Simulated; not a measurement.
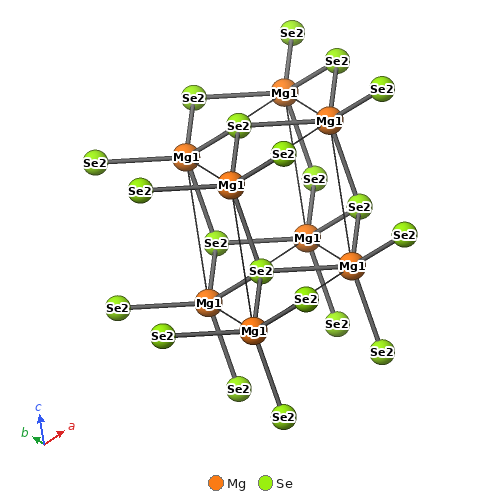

The system is MgSe (F-43m, No. 216; 2 atoms in the cell); the picture shows the reference structure. The cell is strained homogeneously, by one strain along x and y and another along z, with fractional coordinates fixed (x, y and z along the cube axes). First axis: strain along x and y. Second axis: strain along z. The grid has 5 × 5 points. At 5 points there is no value. All energies are given in meV/atom relative to the lowest grid point. The reference cell is the one listed in the database, not relaxed at this level. These are results of an electronic-structure code, DFT r2SCAN, scalar-relativistic, plane waves, PAW, not measurements. Settings: cutoff 500 eV, k-mesh 8×8×8, gaussian smearing 0.05 eV, no spin polarisation.

Its coordinates:

```yaml
crystal:
  lattice:
    - [0.00000, 2.96893, 2.96893]
    - [2.96893, 0.00000, 2.96893]
    - [2.96893, 2.96893, 0.00000]
  atoms:
    - { symbol: Mg, position: [0.00000, 0.00000, 0.00000] }
    - { symbol: Se, position: [0.25000, 0.25000, 0.25000] }
```

Range: strain along x and y from −3.0 to 3.0 %; strain along z from −3.0 to 3.0 %.

Question: Predict the map.

Answer: The lowest grid point is at strain along x and y = 0.0 %, strain along z = 0.0 %. The highest grid point, strain along x and y = −3.0 %, strain along z = −3.0 %, lies 40.0 meV/atom above the lowest. The gap on the k-mesh is 3.4 eV at the lowest point and runs from 3.0 to 3.8 eV over the map.

```
strain along z ↓, strain along x and y →  −3.0  −1.5  0.0   1.5   3.0
                                     3.0   9.3   2.4  3.5  11.9  27.1
                                     1.5  12.8     –  0.6     –     –
                                     0.0  19.0   5.2  0.0   2.7  12.6
                                    −1.5  28.1     –  1.7     –   8.3
                                    −3.0  40.0  18.2  5.9   2.0   6.0
```

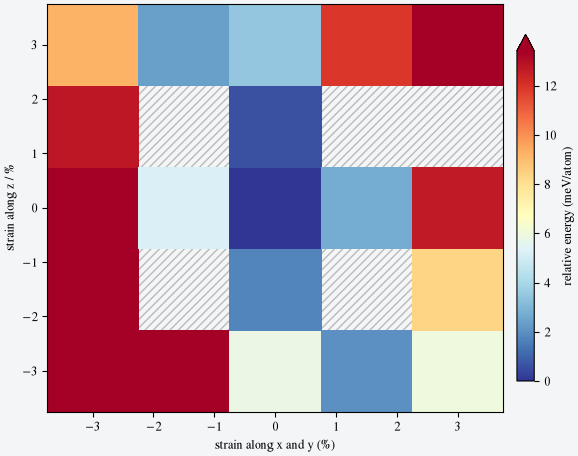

Drawn: one coloured cell a grid point, one colour for all values above the top of the scale, hatched blanks where no value was computed.
